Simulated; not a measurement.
Run report: SrPdH3, single-point calculation

System: SrPdH3 (5 atoms in the cell).
Method: DFT PBE, scalar-relativistic, plane waves, PAW, no spin polarisation.

The structure derives from a Materials Project entry. It belongs to a series of runs on one base structure; here: input drawn at random. Figures and captions count atoms from 1; the log counts them from 0 in places.

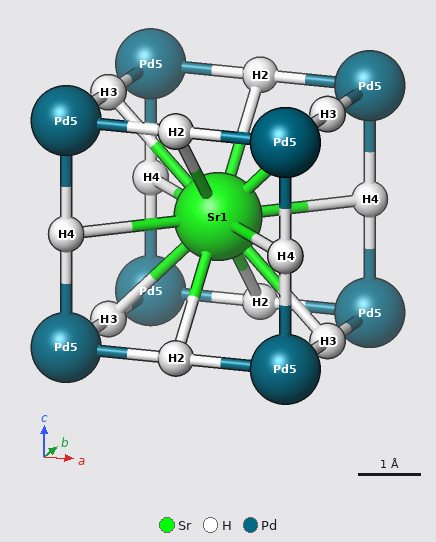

The input geometry (ball-and-stick view of the cell of the calculation, seen slightly off an axis; atoms are numbered from 1 in the order of the input).

### Input file
```yaml
crystal:
  lattice:
    - [3.82819304, 0.0, 0.0]
    - [0.0, 3.82819304, 0.0]
    - [0.0, 0.0, 3.82819304]
  atoms:
    - { symbol: Sr, position: [0.5, 0.5, 0.5] }
    - { symbol: H, position: [0.5, 0.0, 0.0] }
    - { symbol: H, position: [0.0, 0.5, 0.0] }
    - { symbol: H, position: [0.0, 0.0, 0.5] }
    - { symbol: Pd, position: [0.0, 0.0, 0.0] }
basis:
  ecutwfc: 420
kpoints:
  mp_grid: { grid: [4, 4, 4] }
hamiltonian:
  xc: pbe
scf:
  occupations: { method: gaussian, width: 0.1 }
output:
  forces: true
  stress: true
  eigenvalues: true
```

Machine: 1 thread of an x86-64 CPU, shared host.

Command:
```bash
dft run input.yaml --threads 1 --pin off --max-ram 1331MiB --backend cpu --events-out ev --progress --plain --runs-dir out
```

### What the program printed
```
Engine: dft, x86_64-unknown-linux-gnu
Pseudopotentials: kind: paw
Pseudopotential: Sr, paw, valence charge 10, recommended cutoff 420 eV (normal), Sr.paw
Pseudopotential: H, paw, valence charge 1, recommended cutoff 420 eV (normal), H.paw
Pseudopotential: Pd, paw, valence charge 18, recommended cutoff 420 eV (normal), Pd.paw
Functional definition: PBE
  parameter kappa = 0.804
  parameter beta = 0.06672455060314922
  exchange = pbe_x(kappa = kappa, mu = beta*pi^2/3)
  correlation = pbe_c(beta = beta)
Crystal: 5 atoms, lattice volume = 56.102 Å³
Basis set: ecut = 420 eV, 1045 PW (Γ), exchange–correlation on 54×54×54 points (8 copies of the dense FFT grid, shifted against one another)
Bands: 21, of which v1, the nominal top of the filled ones, is band 16 counted from 1 (15 counted from 0)
Symmetry: 48 space group operations
Space group: Pm-3m (ITA 221), of the structure as read, at distance tolerance 3.8e-5 Å
k-points: 10 of 64
Non-local potential: Sr, projectors of the file, l = 0: 3, l = 1: 2, l = 2: 2
Non-local potential: H, projectors of the file, l = 0: 2, l = 1: 1
Non-local potential: Pd, projectors of the file, l = 0: 2, l = 1: 2, l = 2: 2, l = 3: 1
PAW form: soft (Blöchl's): semilocal exchange-correlation on the pseudo side does not see the compensation charge
PAW one-centre angular grid: Sr, 110 points (default); XC on 64 Gauss nodes
PAW one-centre angular grid: H, 110 points (default); XC on 64 Gauss nodes
PAW one-centre angular grid: Pd, 590 points (default); XC on 64 Gauss nodes
Initial density: superposition of atomic densities (neutral atoms: chi_scale 0, normalization atom), corrected by the library's trained network
Initial wavefunctions: pseudopotential atomic-orbital guess
Functional: x = pbe(κ = 0.804, μ = 0.2195149727645171), c = pbe(β = 0.06672455060314922)
SCF iter   1: F=—  HF=-10567.016481 eV  |F-HF|=—  |Δ(HF+E_count)|=         —  Δρ=4.69e-3  dr2=1.73e-2  ethr=1.77e-3  ⟨swp⟩=6.5  Hψ=1126  notcnv=0
preconditioner: auto → Resta (q_TF=auto, 2.471 Å⁻¹)  ε∞=4.7  [insulator: Δε(μ)=0.366 eV  Ē_g=11.826 eV  σ=0.100 eV  W_gap=0.85  n_scr=18 (ndim 8)  ℏωp=22.7 eV  f_vac=0.000  D(μ)=2.17/eV (n_scr^D=18)  ε∞_Penn≈4.7]
SCF iter   2: F=—  HF=-10567.014900 eV  |F-HF|=—  |Δ(HF+E_count)|=   1.58e-3  Δρ=1.87e-3  dr2=1.44e-3  ethr=5.57e-5  ⟨swp⟩=2.1  Hψ=367  notcnv=0
SCF iter   3: F=—  HF=-10567.014572 eV  |F-HF|=—  |Δ(HF+E_count)|=   3.27e-4  Δρ=8.53e-4  dr2=5.82e-4  ethr=4.63e-6  ⟨swp⟩=2.3  Hψ=324  notcnv=0
automatic band count: iteration 3 solves 20 bands in place of 21: the levels show a gap, and the empty bands left out lie too high to hold charge; the band table lists the bands solved (type scf.n_extra_bands for more)
SCF iter   4: F=—  HF=-10567.014419 eV  |F-HF|=—  |Δ(HF+E_count)|=   1.54e-4  Δρ=3.17e-4  dr2=6.44e-5  ethr=1.88e-6  ⟨swp⟩=2.0  Hψ=268  notcnv=0
SCF iter   5: F=—  HF=-10567.014461 eV  |F-HF|=—  |Δ(HF+E_count)|=   4.23e-5  Δρ=4.95e-5  dr2=2.55e-6  ethr=2.08e-7  ⟨swp⟩=2.1  Hψ=260  notcnv=0
SCF iter   6: F=—  HF=-10567.014461 eV  |F-HF|=—  |Δ(HF+E_count)|=   3.30e-7  Δρ=1.86e-5  dr2=3.83e-7  ethr=8.22e-9  ⟨swp⟩=2.2  Hψ=270  notcnv=0
SCF iter   7: F=-10567.014460 eV  HF=-10567.014460 eV  |F-HF|=2.24e-9  |Δ(HF+E_count)|=   6.62e-8  Δρ=1.91e-6  dr2=3.70e-9  ethr=3.23e-10  ⟨swp⟩=6.7  Hψ=920  notcnv=0
SCF 1 converged in 7 iterations: F = -10567.014460 eV  dr2 = 3.70e-9
  greatest PAW one-centre occupation: 0.999 electrons in one spin orbital (limit 2), on the Pd atom at site 4 (counted from 0), in its partial waves of l = 0
```

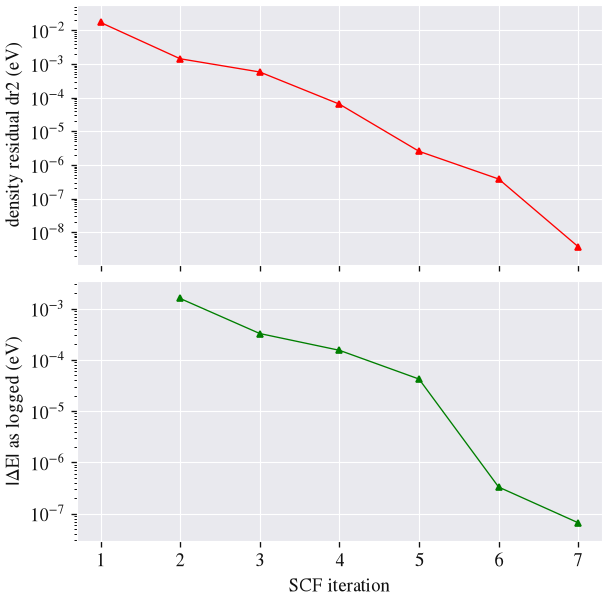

Convergence of the self-consistent field: density residual dr2 and size of the energy change against the SCF iteration. The residual falls at every step.

```
SCF converged after 7 iterations
Free energy (F): -10567.014460 eV
Harris-Foulkes:  -10567.014460 eV  (|F-HF|=2.24e-9)
Internal energy: -10567.003652 eV  (E = F + TS)
E sigma→0 (E₀):  -10567.009056 eV
Entropy (-TS):   -0.010809 eV (-2.162 meV/atom)
Fermi energy:    11.317353 eV
--- Per-component energies (eV) ---
  E_band       = -358.607671
  E_kinetic    = 801.211046
  E_local      = -3321.359780  (includes V_loc(G=0)·N_el)
  E_nonlocal   = 422.561381
  E_hartree    = 1260.951565
  E_xc         = -370.699818
  E_vxc        = -410.957653  (∫ρ·V_xc dr)
  E_paw        = -6446.347263  (= ΣΔE_a)
  E_vpaw       = -371.964914  (= ΣTr[D̂ρ^β])
  E_aug_tail   = -0.003221  (compensation charges beyond the density's cutoff)
  E_ewald      = -2913.317562
  E_smearing   = -0.010809  (= −TS)
  E_closure    = -0.000000  (closes the sum)
  Σ components = -10567.014460   (vs F -10567.014460, Δ=0.00e0)
--- Forces (eV/Å), atoms counted from 1 ---
  atom   1  Sr    -0.00000000     0.00000000    -0.00000000
  atom   2  H      0.00000000    -0.00000000    -0.00000000
  atom   3  H      0.00000000    -0.00000000    -0.00000000
  atom   4  H      0.00000000     0.00000000    -0.00000000
  atom   5  Pd    -0.00000000     0.00000000    -0.00000000
  max |Σ_I F_I| component: 3.29e-31 eV/Å
--- Stress (GPa, compression-positive) ---
        2.040616       0.000000       0.000000
       -0.000000       2.040616       0.000000
        0.000000       0.000000       2.040616
  P = ⅓ Tr σ = 2.0406 GPa (20.406 kbar)
--- Band table (eV; the first three rows and the last of 10) ---
  k-point 0: bands = ["-73.5579", "-39.3012", "-39.3012", "-39.3012", "-24.1497", "-6.0801", "-6.0801", "-6.0801", "2.7024", "4.8288", "4.8288", "8.3323", "8.3323", "8.3323", "12.9211", "12.9211", "16.0397", "16.0397", "16.0397", "17.0343"]
  k-point 1: bands = ["-73.5579", "-39.3044", "-39.3011", "-39.3011", "-24.1379", "-6.2981", "-6.0658", "-6.0658", "3.4343", "4.9605", "5.2384", "8.2451", "8.2451", "8.3735", "11.0113", "12.9027", "14.5143", "14.5143", "15.6142", "16.0576"]
  k-point 2: bands = ["-73.5578", "-39.3076", "-39.3009", "-39.3009", "-24.1261", "-6.5019", "-6.0515", "-6.0515", "4.4067", "5.1026", "5.8203", "8.1640", "8.1640", "8.4156", "8.8835", "12.8668", "13.7269", "13.7269", "14.6678", "16.5607"]
  k-point 9: bands = ["-73.5575", "-39.3069", "-39.3069", "-39.3069", "-24.0842", "-6.3412", "-6.3412", "-6.3412", "6.4996", "6.4996", "6.4996", "7.8478", "7.8478", "7.8478", "8.4030", "8.4030", "12.3468", "17.2586", "17.2586", "17.2586"]
```

### Summary

- outcome: converged
- space group (tolerance 0.01 Å): Pm-3m (221)
- electrons treated: 31
- free energy: −10567.0145 eV
- Fermi energy: 11.317 eV
- gap on the k-point mesh: none (metallic)
- pressure: 2.04 GPa
- largest force (length of the vector): under 0.001 eV/Å
- wall time: 3.5 s
- peak memory: 0.3 GiB
